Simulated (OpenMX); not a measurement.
# ScAs: 7 runs along one coordinate

System: ScAs (Fm-3m, 2 atoms in the cell).
Method: Kohn-Sham DFT of a periodic cell, PBE, OpenMX 2013 PBE set, no spin polarisation (OpenMX 3.8.5).

The 7 runs differ only in the geometry, by an even scaling of the cell at fixed fractional positions. The structure derives from an entry of the Crystallography Open Database.

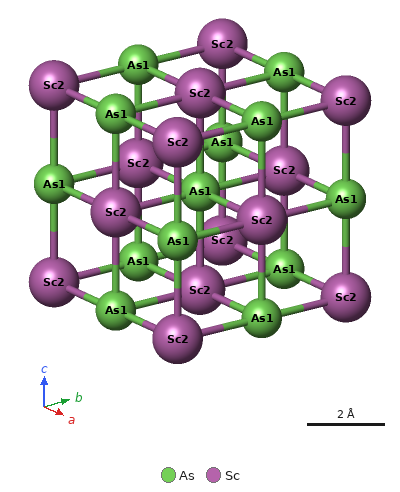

Figure 1. The structure of run 4 (ball-and-stick view of the cell 4 times as large as that of the calculation, set on its symmetry axes, seen at an oblique angle; atoms are numbered from 1 in the order of the input).

### Input of run 4
```
System.CurrrentDirectory             ./
System.Name                          ScAs
DATA.PATH                            ./DFT_DATA13
level.of.stdout                      1
level.of.fileout                     0
Species.Number                       2
<Definition.of.Atomic.Species
  As  As7.0-s3p2d2           As_PBE13
  Sc  Sc7.0-s3p2d1           Sc_PBE13
Definition.of.Atomic.Species>

Atoms.Number                         2
Atoms.SpeciesAndCoordinates.Unit     FRAC
<Atoms.SpeciesAndCoordinates
    1  As    0.5000000000    0.5000000000    0.5000000000   7.500  7.500
    2  Sc    0.0000000000    0.0000000000    0.0000000000   5.500  5.500
Atoms.SpeciesAndCoordinates>

Atoms.UnitVectors.Unit               Ang
<Atoms.UnitVectors
     0.0000000000    2.7320000000    2.7320000000
     2.7320000000    0.0000000000    2.7320000000
     2.7320000000    2.7320000000    0.0000000000
Atoms.UnitVectors>

scf.XcType                           GGA-PBE
scf.SpinPolarization                 off
scf.ElectronicTemperature            580.226
scf.energycutoff                     350.0
scf.maxIter                          100
scf.EigenvalueSolver                 band
scf.Kgrid                            9 9 9
scf.Mixing.Type                      rmm-diisk
scf.Init.Mixing.Weight               0.05
scf.Min.Mixing.Weight                0.001
scf.Max.Mixing.Weight                0.3
scf.Mixing.History                   25
scf.Mixing.StartPulay                8
scf.criterion                        1.0e-8
scf.stress.tensor                    on
MD.Type                              nomd
```

Command:
```bash
openmx ScAs.dat -nt 1 > ScAs.std
```

Run 5 has the same physical settings and fractional positions; its lattice vectors (Å) are:
```
   0.000000    2.750093    2.750093
   2.750093    0.000000    2.750093
   2.750093    2.750093    0.000000
```

### Results, with one run withheld

| run | volume per atom (Å³) | free energy per atom, from the lowest run given (meV) |
| --- | --- | --- |
| 1 | 19.168 | 37.77 |
| 2 | 19.576 | 19.75 |
| 3 | 19.983 | 7.54 |
| 4 | 20.391 | 0.37 |
| 5 | 20.799 | ? |
| 6 | 21.207 | 0.00 |
| 7 | 21.615 | 5.72 |

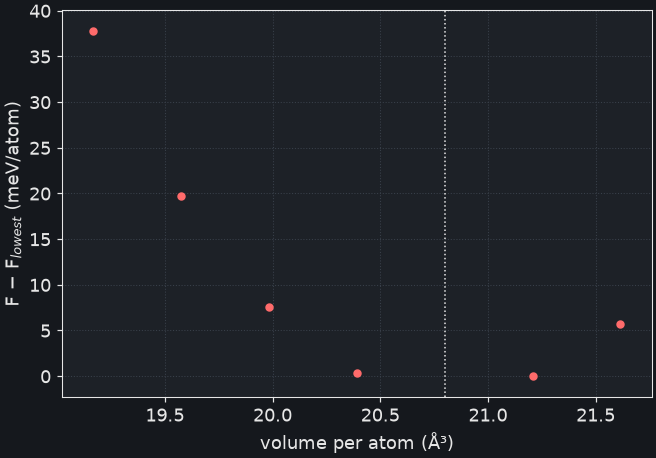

Figure 2. Free energy per atom of the runs given; the dotted line marks run 5.

Estimate the energy of run 5 from the others.

A cubic polynomial in V^(−2/3) (the Birch–Murnaghan form), fitted to the 6 runs given, misses them by at most 0.05 meV per atom. With x = V^(−2/3) − 0.13441 Å⁻², it reads F = 1.6722 + 3210.7 x + 7.1307e+05 x² + 1.0839e+05 x³ (meV per atom). At run 5 it gives −1.94 meV per atom, and the run itself gives −2.02. The fit has its minimum at 20.814 Å³ per atom, where V d²F/dV² gives 85.1 GPa: the bulk modulus at this level, since symmetry fixes the shape and the positions.

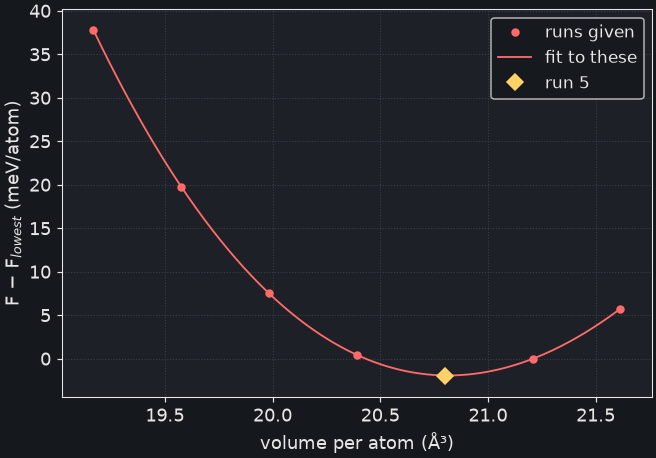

Figure 3. The fit and the withheld run.

### Some lines of the output (run 5)
```
[...]
  Cell_Volume =    280.717029606871 (Bohr^3)
        Total energy (Hartree) at MD = 1
   kloop=0
   kloop=1
   kloop=364
```

Notes: With a small basis of atomic orbitals these values can differ much from converged plane-wave results.

Timing: 7 timed runs behind this (PBE single point; inputs of 2 atoms) took 53 to 61 s of wall time each (median 59 s), on one thread of Arm Neoverse V1. The hosts were shared with other jobs.
